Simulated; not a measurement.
Rb$_{2}$O

The calculation's input:

```
crystal:
  lattice:
    - [2.38302355, 1.3758392881, 3.9051208727]
    - [-2.38302355, 1.3758392881, 3.9051208727]
    - [0.0, -2.7516785762, 3.9051208727]
  atoms:
    - { symbol: Rb, position: [0.2499603528, 0.2499603528, 0.2499603528] }
    - { symbol: Rb, position: [0.7500396472, 0.7500396472, 0.7500396472] }
    - { symbol: O, position: [0.0, 0.0, 0.0] }
kpoints:
  mp_grid: { grid: [6, 6, 6] }
  band_path:
    path:
      - [0.0, 0.0, 0.0]
      - [0.5, 0.5, 0.5]
      - [0.7505819632, 0.2494180368, 0.5]
      - [0.5, -0.2494180368, 0.2494180368]
      - [0.5, 0.0, 0.0]
      - [0.3747090184, -0.3747090184, 0.0]
      - [0.6252909816, 0.0, 0.3747090184]
      - [0.5, 0.0, 0.5]
      - [0.0, 0.5, 0.5]
    npoints: 1
hamiltonian:
  xc: pbe
scf:
  occupations: { method: fermi_dirac, width: 0.02 }
  n_extra_bands: 4
output:
  forces: true
  stress: true
  eigenvalues: true
  write_density: true
  write_potential: true
  elf: true
  volumetric_format: npy
```

Launched as:

```sh
dft run input.yaml --threads 4 --pin off --max-ram 4608MiB --backend cpu --events-out ev --progress --plain --runs-dir out
```

Below, planes, directions and counts refer to the standardised cell (a = 6.75 Å, b = 6.75 Å, c = 6.75 Å, α = 89.87°, β = 89.87°, γ = 89.87°).

Space group R-3m; a cell that goes back to a database of computed crystals (as listed there, or changed since), not necessarily the ambient phase; started from the database structure prototype, which need not be the ambient phase.

Computed with DFT, PBE, plane waves, PAW.

Core electrons are frozen (PAW), and the valence fields are smoothed inside the atomic spheres.

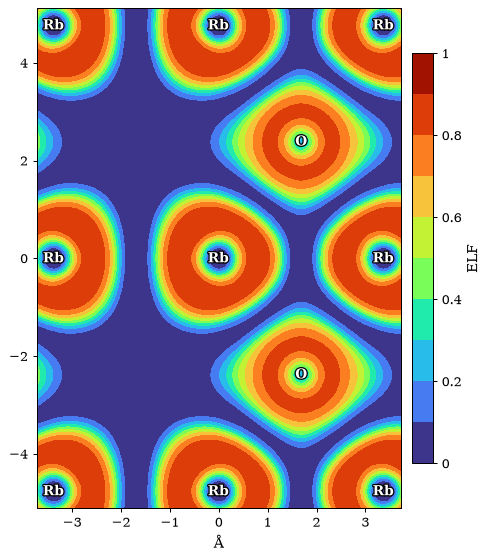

Figure 1. ELF on the (101) plane of the standardised cell.

Interpret the plot.

- Atoms in the plane: Rb and O.
- Rb–O (2.92 Å): the ELF is about 0.05 at the midpoint; an ionic contact with no shared pair.
- The features right at Rb lie inside the PAW spheres, where the map follows smoothed inner orbitals and isn't to be read closely.

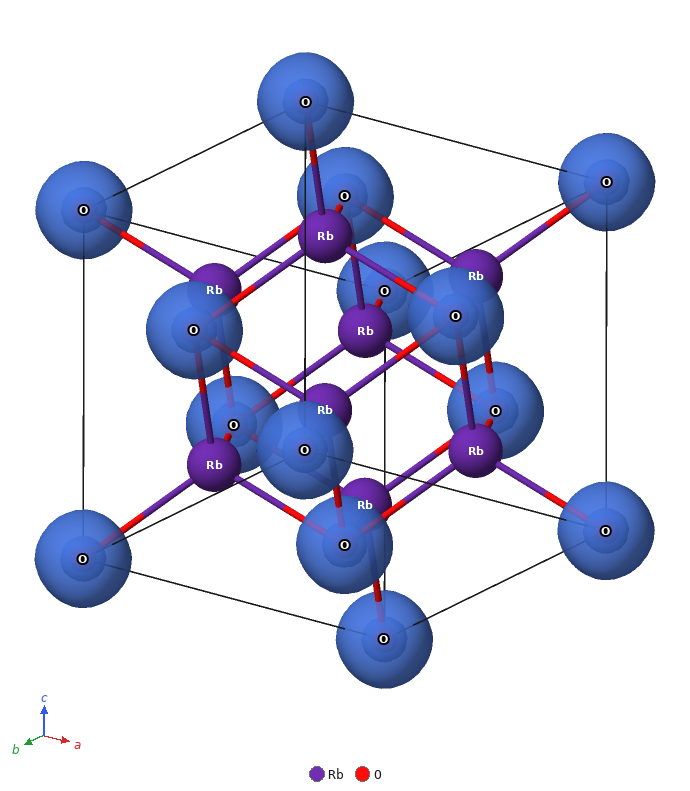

Figure 2. Isosurface of the electron localisation function at 0.75 (blue), seen at an oblique angle. Core shells and regions of very low density are left out. Sticks mark near contacts.

Identify the bonds, lone pairs and shells in this picture.

At this value the surface marks out four regions wrapped around O (the valence shell of each), counted in one cell of 12 atoms. Any copies at cell faces, edges or corners count once.

Does the calculation give a band gap?

It is gapped, with a Kohn–Sham gap of 1.5 eV at the computed k-points, an upper bound to the gap of this method.

Time and hardware: the PBE single point behind this (3 atoms in its input) took 3.3 s of wall time on 4 threads of AMD EPYC (Zen 3), with a peak memory of 0.37 GiB. The host was shared with other jobs. The program was a development build.
